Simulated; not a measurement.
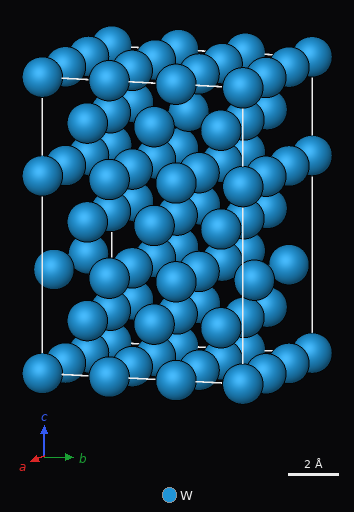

This is the input geometry for a relaxation of a defect cell of composition W (started half-way along a vacancy jump, in the symmetry of that start). A spheres-only model of the conventional cell (2 times the calculation's cell), seen slightly off an axis. Lengths and directions refer to the drawn axes.

All numbers below come from an electronic-structure code, DFT PBE, scalar-relativistic, plane waves, PAW.

Input
```yaml
crystal:
  lattice:
    - [-6.0555093448, 0.0, -6.0555093448]
    - [0.0, -6.0555093448, -6.0555093448]
    - [-6.0555093448, -6.0555093448, 0.0]
  atoms:
    - { symbol: W, position: [0.6666666667, 0.6666666667, 0.5] }
    - { symbol: W, position: [0.6666666667, 0.6666666667, 0.0] }
    - { symbol: W, position: [0.3333333333, 0.6666666667, 0.6666666667] }
    - { symbol: W, position: [0.3333333333, 0.6666666667, 0.3333333333] }
    - { symbol: W, position: [0.3333333333, 0.6666666667, 0.0] }
    - { symbol: W, position: [0.0, 0.6666666667, 0.6666666667] }
    - { symbol: W, position: [0.0, 0.6666666667, 0.3333333333] }
    - { symbol: W, position: [0.0, 0.6666666667, 0.0] }
    - { symbol: W, position: [0.6666666667, 0.3333333333, 0.6666666667] }
    - { symbol: W, position: [0.6666666667, 0.3333333333, 0.3333333333] }
    - { symbol: W, position: [0.6666666667, 0.3333333333, 0.0] }
    - { symbol: W, position: [0.3333333333, 0.3333333333, 0.6666666667] }
    - { symbol: W, position: [0.3333333333, 0.3333333333, 0.3333333333] }
    - { symbol: W, position: [0.3333333333, 0.3333333333, 0.0] }
    - { symbol: W, position: [0.0, 0.3333333333, 0.6666666667] }
    - { symbol: W, position: [0.0, 0.3333333333, 0.3333333333] }
    - { symbol: W, position: [0.0, 0.3333333333, 0.0] }
    - { symbol: W, position: [0.6666666667, 0.0, 0.6666666667] }
    - { symbol: W, position: [0.6666666667, 0.0, 0.3333333333] }
    - { symbol: W, position: [0.6666666667, 0.0, 0.0] }
    - { symbol: W, position: [0.3333333333, 0.0, 0.6666666667] }
    - { symbol: W, position: [0.3333333333, 0.0, 0.3333333333] }
    - { symbol: W, position: [0.3333333333, 0.0, 0.0] }
    - { symbol: W, position: [0.0, 0.0, 0.6666666667] }
    - { symbol: W, position: [0.0, 0.0, 0.3333333333] }
    - { symbol: W, position: [0.0, 0.0, 0.0] }
basis:
  ecutwfc: 420
kpoints:
  mp_grid: { grid: [4, 4, 4] }
hamiltonian:
  xc: pbe
scf:
  occupations: { method: gaussian, width: 0.1 }
output:
  forces: true
  stress: true
  eigenvalues: true
relax:
  adjacent_minimum: "off"
  f_tol: 0.02
  max_steps: 60
  escape_saddle: false
```

Launched with:
```bash
dft run input.yaml --threads 4 --pin off --max-ram 2560MiB --backend cpu --events-out ev --progress --plain --runs-dir out
```

Q: Where does the relaxation end?

A: The largest moves, 0.28 Å, are those of W12, W14, W25 and W26. W12 goes along [1 0 3]. The lattice vectors keep their values. Near-neighbour distances that change, for instance: W10–W11 2.855 → 3.164 Å, W15–W21 2.855 → 3.106 Å, W1–W19 2.472 → 2.707 Å, W15–W16 2.855 → 2.649 Å. The energy falls by 1.913 eV per cell of the calculation in 4 accepted moves (6 points after the start). The largest force component goes from 1.1 to 0.02 eV/Å. The line search rejected the trial steps at points 3, 5 of the run, counted from 0.

History of the run:

```json
{"step": "0", "E − E(0), meV/atom": "0.00", "largest force component, eV/Å": "1.0631", "note": ""}
{"step": "1", "E − E(0), meV/atom": "-31.00", "largest force component, eV/Å": "1.4456", "note": ""}
{"step": "2", "E − E(0), meV/atom": "-66.38", "largest force component, eV/Å": "0.4145", "note": ""}
{"step": "3", "E − E(0), meV/atom": "-65.04", "largest force component, eV/Å": "0.7661", "note": "rejected"}
{"step": "4", "E − E(0), meV/atom": "-72.14", "largest force component, eV/Å": "0.2378", "note": ""}
{"step": "5", "E − E(0), meV/atom": "-71.54", "largest force component, eV/Å": "0.2240", "note": "rejected"}
{"step": "6", "E − E(0), meV/atom": "-73.57", "largest force component, eV/Å": "0.0199", "note": ""}
```

The end point in the same view:

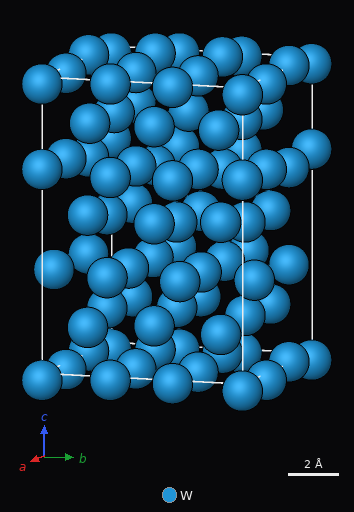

The PBE relaxation behind this (26 atoms in its input) took 2.6 min on 4 threads of Intel Xeon at 2.3 GHz, with a peak memory of 2 GiB. The host was shared with other jobs. The program was a development build.
